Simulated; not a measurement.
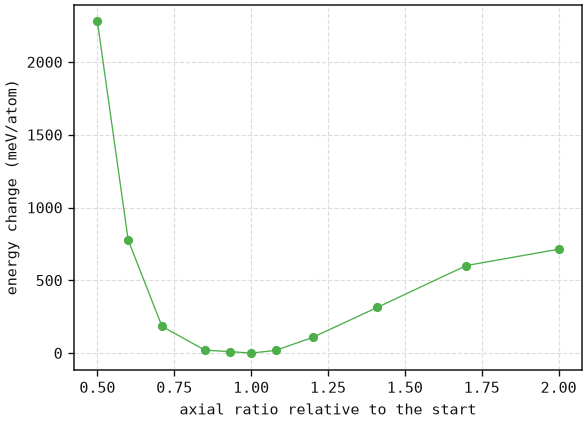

The plot gives the computed energy change against relative axial ratio for Ti, space group Im-3m (No. 229).

The given structure:
```xyz
1
Lattice="-1.6410 1.6410 1.6410 1.6410 -1.6410 1.6410 1.6410 1.6410 -1.6410" Properties=species:S:1:pos:R:3 pbc="T T T"
Ti    0.0000    0.0000    0.0000
```

Computed with an electronic-structure code: deformation of a crystal at fixed volume, lengths along the axis scaled against those across it, fractional coordinates fixed, by plane-wave density functional theory with PAW datasets, free energies less that of the undisturbed cell; scalar-relativistic. Level: PBEsol, no spin polarisation.

- wave cutoff: 420 eV
- k mesh: 22×22×22
- occupations: Gaussian
- smearing width: 0.15 eV
- k shift: (0, 0, 0) (mesh steps)
- start: as given
- path: trigonal
- axis direction: (0.5774, 0.5774, 0.5774) (Cartesian unit vector)

> Where is the energy change lowest, and are there other minima?

The lowest computed point is at relative axial ratio 1.00 (0 meV/atom), and no other minimum shows.

Limits of the calculation: atoms far too close at some points of the scan; reference crystal is not relaxed.

Timing: 11 of the runs behind this (PBEsol single point) took 4.2 to 20 s of wall time each (median 11 s), on one thread of Arm Neoverse V1 or Intel Xeon Platinum 8259CL (Skylake/Cascade Lake). The hosts were shared, so the times are rough. The program was a development build.
